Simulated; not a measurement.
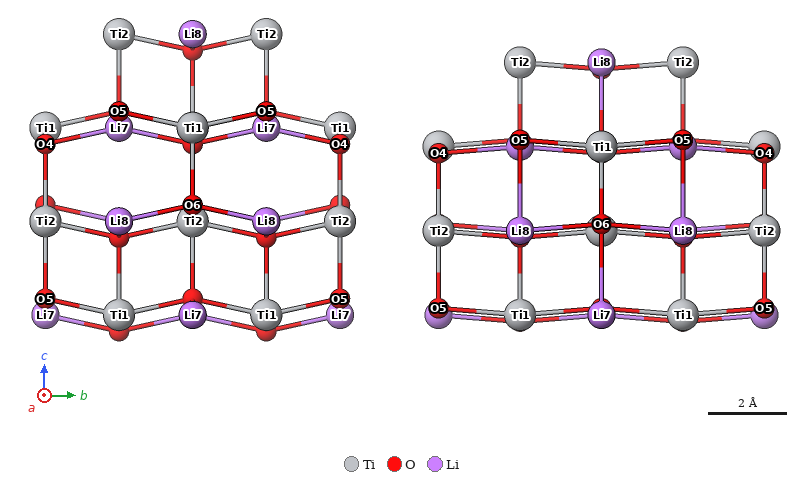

Two geometries of crystalline LiTiO2 (set up in I4_1/amd) (coarse preliminary run), drawn at one scale. One is the start of a relaxation, the other its converged end. A ball-and-stick model of the atoms within 5.0 Å of the atom that moves most (axes of the conventional cell (2 times the calculation's cell)), seen along the a axis. Lengths and directions refer to the drawn axes.

Theory: DFT PBE+U+D3(BJ), scalar-relativistic, plane waves, PAW. (plane-wave cutoff 420 eV; k-point mesh 8 × 8 × 8; occupations gaussian; smearing width 0.1 eV; U Ti 4.0 eV; collinear spin; cell and atoms relaxed; force threshold 0.0325 eV/Å; at most 70 steps)

Which geometry has the lower energy?

The right one is the relaxed one. Case: 2 Li put on empty site 1 of 1 host cells, relaxed. After 8 accepted moves (10 points after the start) the energy has fallen by 206 meV per atom. Largest force component: 0.59 eV/Å at the start, 0.00076 eV/Å at the end. Pressure: 34.25 GPa at the start and 0.00 GPa at the end. The SCF was repeated twice at an unchanged geometry on a basis and grid sized afresh for the cell, which shifted the energy by 16.1 meV per atom at most. The largest moves relative to the cell, 0.20 Å, are those of O atoms. Li and Ti stay in place. The volume changes by +10.0 %, with a = b 3.804 → 4.207 Å (+10.6 %), c 9.668 → 8.693 Å (−10.1 %). Near-neighbour distances that change, for instance: Li–O 2.837 → 2.346 Å, Li–Ti 2.690 → 2.975 Å, O–Ti 1.948 → 2.111 Å, Li–O 1.948 → 2.111 Å. New bonds form: Li–O (2.84 → 2.35 Å). Among the angles between lasting bonds that change: O–Ti–O 155.1° → 170.6°, Ti–O–Ti 155.1° → 170.6°, Li–O–Li 155.1° → 170.6°. The space group stays I4_1/amd (No. 141). The run may lie on a higher electronic state than the lowest, so the end point isn't shown to be the ground-state structure.

Run time: the PBE+U+D3(BJ) cell relaxation behind this (8 atoms in its input) took 2.2 min on 2 threads of Arm Neoverse V1, with a peak memory of 0.68 GiB. Command: `dft run input.yaml --threads 2 --pin off --max-ram 5120MiB --backend cpu --events-out ev --progress --plain --runs-dir out`. The machine was shared, and the program was a development build.
